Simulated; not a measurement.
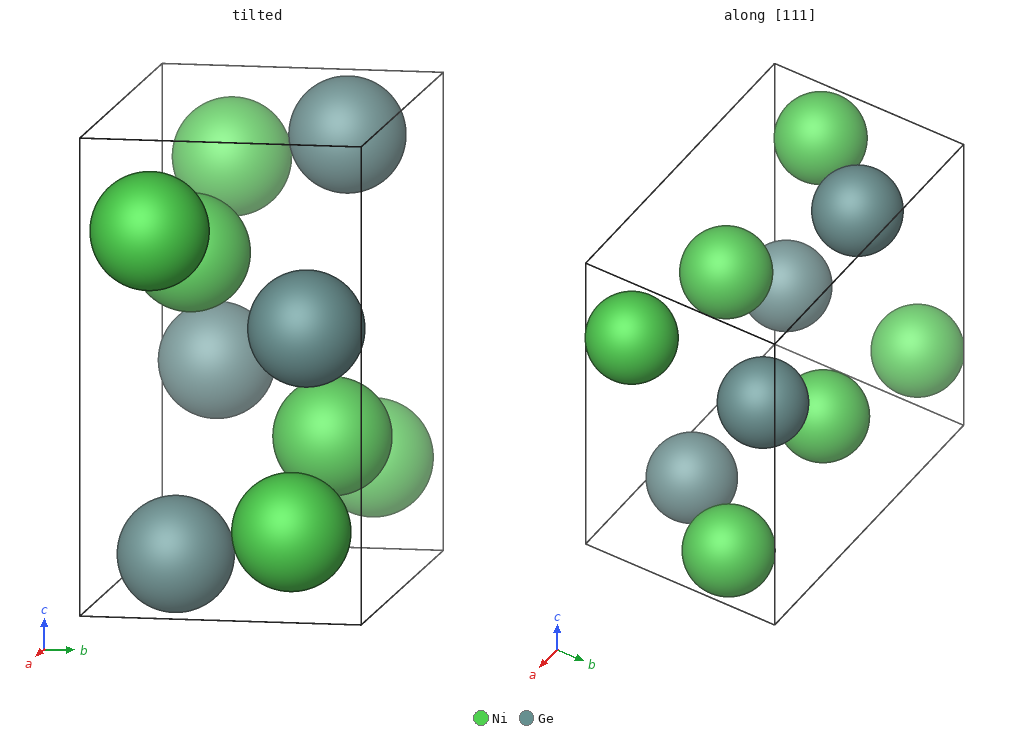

The image is a spheres-only drawing of a crystal, viewed slightly off an axis and along [111]. The lines enclose the conventional unit cell; boundary atoms appear with their images. Cell: a = 5.381 Å, b = 3.428 Å, c = 5.811 Å, α = 90.00°, β = 90.00°, γ = 90.00°.

What can be read from this drawing?

The material is NiGe. The symmetry is that of Pnma (No. 62), on a primitive orthorhombic lattice. Counting shared atoms by their share gives 4 Ni, 4 Ge, or 8 atoms. Each Ni has six Ge at about 2.3 to 2.5 Å. Ge bonds to six Ni at about 2.3 to 2.5 Å.

The initial geometry was a structure as deposited in the Crystallography Open Database. The atoms were relaxed in a fixed cell with DFT PBE, scalar-relativistic, plane waves, PAW.

The PBE relaxation behind this (8 atoms in its input) needed 3.3 min of wall time on 2 threads of Intel Xeon at 2.7 GHz, with a peak memory of 0.96 GiB. The host was shared, and the program was a development build.
